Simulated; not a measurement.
## MgPd (Pm-3m): the states at the Fermi level

Input

```yaml
crystal:
  lattice:
    - [3.16, 0.0, 0.0]
    - [0.0, 3.16, 0.0]
    - [0.0, 0.0, 3.16]
  atoms:
    - { symbol: Mg, position: [0.0, 0.0, 0.0] }
    - { symbol: Pd, position: [0.5, 0.5, 0.5] }
basis:
  ecutwfc: 420
kpoints:
  mp_grid: { grid: [12, 12, 12] }
hamiltonian:
  xc: pbe
scf:
  occupations: { method: gaussian, width: 0.05 }
output:
  forces: true
  eigenvalues: true
  eigenstates:
    nscf_kmesh: { grid: [34, 34, 34] }
    top_band: c6
    de_dk: true
    localisation: true
  stress: true
checkpoint:
  write: ck
  compress: false
  write_wavefunctions: false
  write_every: 100000
```

Run with:

```sh
dft run input.yaml --threads 1 --pin off --max-ram 3072MiB --backend cpu --events-out ev --progress --plain --runs-dir out
```

These are results of DFT PBE, scalar-relativistic, plane waves, PAW; levels and slopes on a dense k mesh at the converged density, not measurements. No spin polarisation. Mesh 34×34×34, interpolated with the band slopes. Cell and positions as given, without relaxation.

Part 1: The sheets

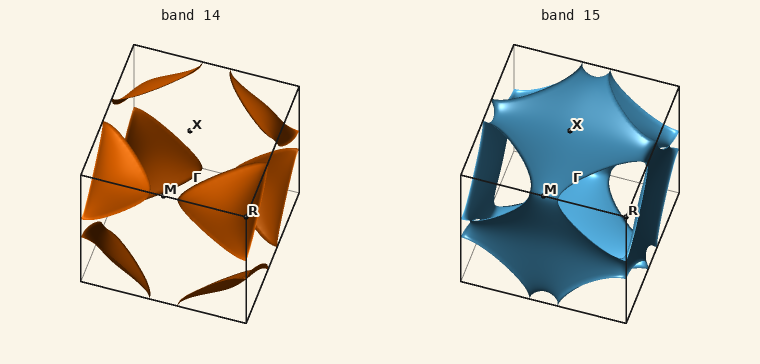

Fermi surface of this crystal. Each panel holds one band. The brighter face of a sheet looks towards empty states.

Describe the Fermi surface sheet by sheet.

Answer. Two bands cross the Fermi level; this is a three-dimensional metal.

Band 14: one hole pocket centred at R (11 % of the zone).
Band 15: an open electron network that joins neighbouring zones in all directions (11 % of the zone).
A pocket cut by a face of the zone is counted once with the part on the opposite face.

How large are the density of states and the plasma frequency?

Answer. The density of states at the Fermi level is 0.81 states/eV per primitive cell. The intraband plasma frequency is 7.0 eV in all directions.

Part 2: Speeds

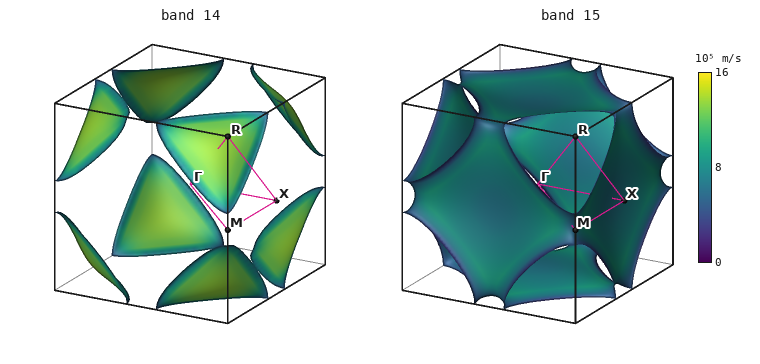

Fermi surface of this crystal, coloured by the Fermi speed.

Give the range and mean of the Fermi speed for each band.

Answer. Band 14: 5.8 to 13 × 10⁵ m/s over most of the sheet, 11 × 10⁵ m/s on average over states. Band 15: 4.5 to 9.7 × 10⁵ m/s over most of the sheet, 7.3 × 10⁵ m/s on average over states.

Which of these bands adds most to the density of states at the Fermi level?

Answer. Band 15, with 0.60 of 0.81 states/eV per cell.

Part 3: Weight on the atoms

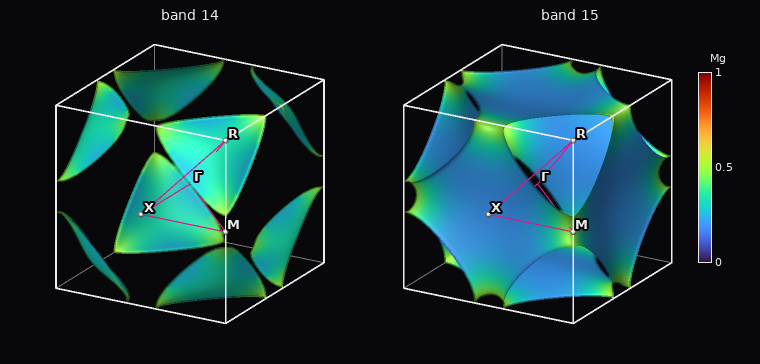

Fermi surface of this crystal, coloured by the weight of the states on Mg (Voronoi cells).

On which elements do the states at the Fermi level lie?

Answer. Band 14: Pd (65 %) and Mg (35 %). Band 15: Pd (73 %) and Mg (27 %).

Part 4: Cuts and bands

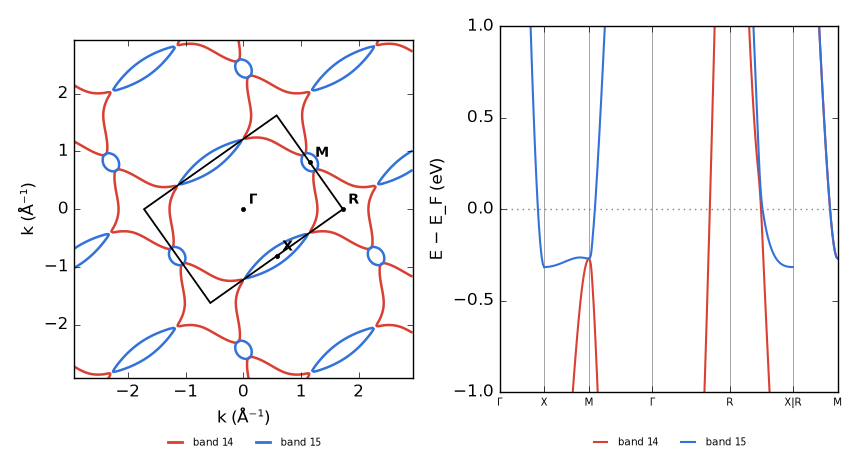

This crystal: cut through the Fermi surface in the plane through Γ, R and M, and the bands that cross the Fermi level.

For each band, read its level at the labelled points (eV from the Fermi level).

Answer.
| band | Γ | R | M | X |
| --- | --- | --- | --- | --- |
| band 14 | below | above | −0.27 | below |
| band 15 | above | above | −0.27 | −0.32 |

Negative values are filled states; "above" and "below" lie outside the plotted window.

Spin-orbit coupling is left out; with Pd it can split, shift or remove sheets. Necks and pockets thinner than about two mesh steps aren't resolved, so separate pockets may in truth be joined.

Time for the whole run: 15 s on 1 thread of INTEL(R) XEON(R) PLATINUM 8581C CPU @ 2.30GHz (Emerald Rapids) (shared host), peak memory 0.65 GiB.
